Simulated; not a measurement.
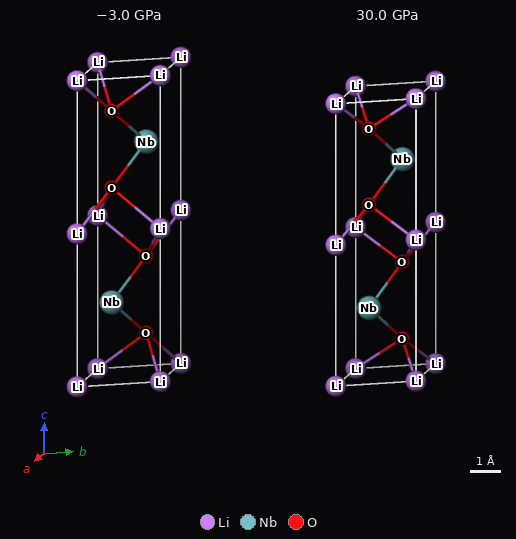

Crystalline LiNbO₂ (set up in P6_3/mmc), relaxed (cell and atoms) at several target pressures. The picture shows the first and the last member. A ball-and-stick model of the cell of the calculation, seen slightly off an axis.

Computed with an electronic-structure code: DFT r2SCAN, scalar-relativistic, plane waves, PAW. Set-up: plane-wave cutoff 500 eV; k-point mesh 12 × 12 × 4; occupations gaussian; smearing width 0.02 eV; no spin polarisation; cell and atoms relaxed; force threshold 0.008 eV/Å.

| pressure (GPa) | volume (Å³/atom) | a (Å) | c (Å) | band gap (eV) |
| --- | --- | --- | --- | --- |
| −3.0 | 9.712 | 2.917 | 10.545 | 1.83 |
| 0.0 | 9.522 | 2.903 | 10.435 | 1.84 |
| 3.0 | 9.350 | 2.891 | 10.336 | 1.86 |
| 8.0 | ? | ? | ? | ? |
| 15.0 | 8.798 | 2.848 | 10.019 | 1.91 |
| 30.0 | 8.292 | 2.806 | 9.728 | 1.97 |

Fill in the missing row.

Answer. Murnaghan's form V = V₀(1 + B′P/B₀)^(−1/B′), with V₀ = 9.522 Å³ from the row at zero pressure, fits the other rows with B₀ = 159 GPa and B′ = 4.28 (largest miss 0.001 Å³). At 8.0 GPa it gives 9.522 × (1 + 4.28 × 8.0/159)^(−1/4.28) = 9.098 Å³ per atom. The calculation gives 9.099 Å³/atom (a = 2.872 Å, c = 10.192 Å). The estimate is 0.001 Å³/atom too low. For the gap a parabola through the rows 0.0, 3.0, 15.0 gives 1.89 eV, and the calculation 1.88 eV (semilocal gaps, lower than measured ones as a rule). From the first member to the last: Li–O 2.135 → 1.970 Å, Nb–Nb 2.917 → 2.806 Å, Nb–O 2.142 → 2.085 Å.

The whole series:

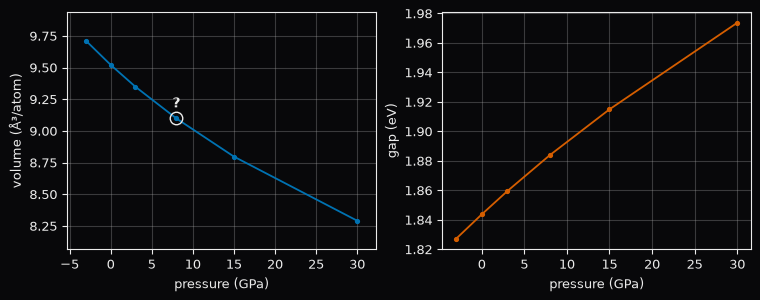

Timing: 6 of the runs behind this (inputs of 8 atoms) needed 12 to 93 s of wall time each (median 87 s), on 2 threads of AMD EPYC 9R45 (Zen 5) or Intel Xeon at 2.5 GHz (Skylake/Cascade Lake). For example: r2SCAN cell relaxation, 12 s. Launch command: `dft run input.yaml --threads 2 --pin off --max-ram 5120MiB --backend cpu --events-out ev --progress --plain --runs-dir out`. The hosts were shared with other jobs. The program was a development build.
